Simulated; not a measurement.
SiC

Input

```
crystal:
  lattice:
    - [3.0917665516, 0.0, 0.0]
    - [-1.5458832758, 2.6775483763, 0.0]
    - [0.0, 0.0, 5.0740210439]
  atoms:
    - { symbol: Si, position: [0.3333333333, 0.6666666667, 0.004563512] }
    - { symbol: Si, position: [0.6666666667, 0.3333333333, 0.504563512] }
    - { symbol: C, position: [0.3333333333, 0.6666666667, 0.380436488] }
    - { symbol: C, position: [0.6666666667, 0.3333333333, 0.880436488] }
basis:
  ecutwfc: 420
kpoints:
  mp_grid: { grid: [12, 12, 6] }
  band_path:
    path:
      - [[0.0, 0.0, 0.0], [0.5, 0.0, 0.0], [0.33333333, 0.33333333, 0.0], [0.0, 0.0, 0.0], [0.0, 0.0, 0.5], [0.5, 0.0, 0.5], [0.33333333, 0.33333333, 0.5], [0.0, 0.0, 0.5]]
      - [[0.5, 0.0, 0.5], [0.5, 0.0, 0.0]]
      - [[0.33333333, 0.33333333, 0.5], [0.33333333, 0.33333333, 0.0]]
    npoints: 14
hamiltonian:
  xc: pbesol
scf:
  occupations: { method: gaussian, width: 0.02 }
  n_extra_bands: 10
output:
  forces: true
  stress: true
  eigenvalues: true
  populations: true
  dos: { projected: true, de: 0.02, nscf_kmesh: { grid: [18, 18, 9] } }
  bader: true
  write_density: true
  write_potential: true
  elf: true
  volumetric_format: npy
```

Command:

```sh
dft run input.yaml --threads 1 --pin off --max-ram 2560MiB --backend cpu --events-out ev --progress --plain --runs-dir out
```

Below, planes, directions and counts refer to the conventional cell (a = 3.09 Å, b = 3.09 Å, c = 5.07 Å, α = 90.00°, β = 90.00°, γ = 120.00°).

Space group P6₃mc; computed pressure about −3 GPa in this cell.

The calculation used DFT PBEsol, scalar-relativistic, plane waves, PAW.

Predict the valence pseudo-density and electron localisation function between the atoms.

Si–C (1.91 Å): the density is about 0.85 e/Å³ at the midpoint; the ELF peaks at about 0.95 between the atoms: a shared electron pair.
Bader's partition of the density gives Si +2.74 and C −2.74 e.

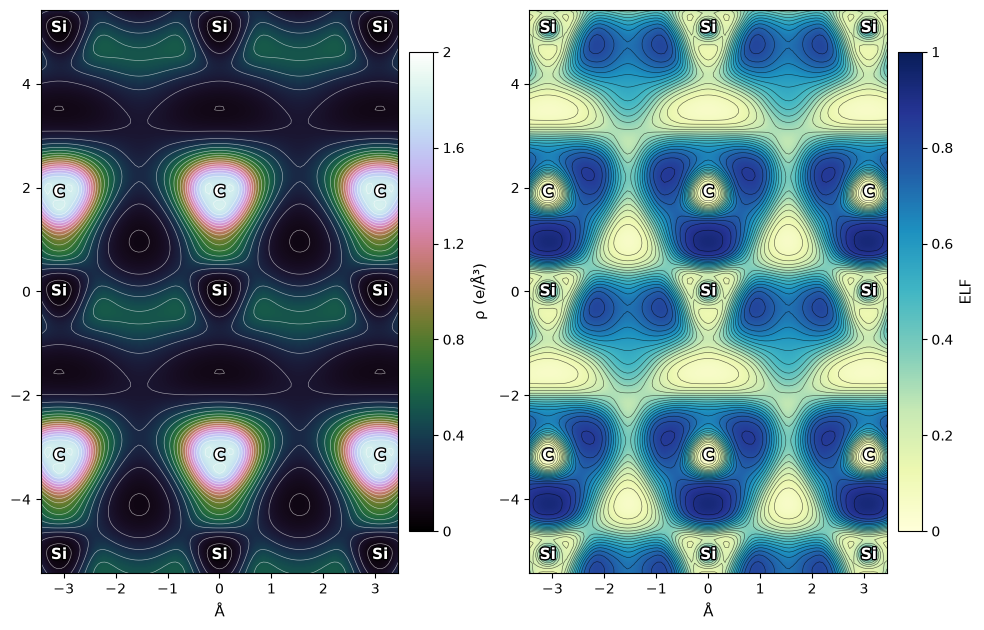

Computed valence pseudo-density and electron localisation function on the (010) plane of the conventional cell, in this order. Atoms just off the plane (Si, 0.9 Å away and C, 0.9 Å away) can leave unmarked features too.

Core electrons are frozen (PAW), and the valence fields are smoothed inside the atomic spheres.

A run of the PBEsol single point behind this (4 atoms in its input) took 84 s on one thread of Intel Xeon at 2.7 GHz, with a peak memory of 0.38 GiB. The host was shared, and the program was a development build.
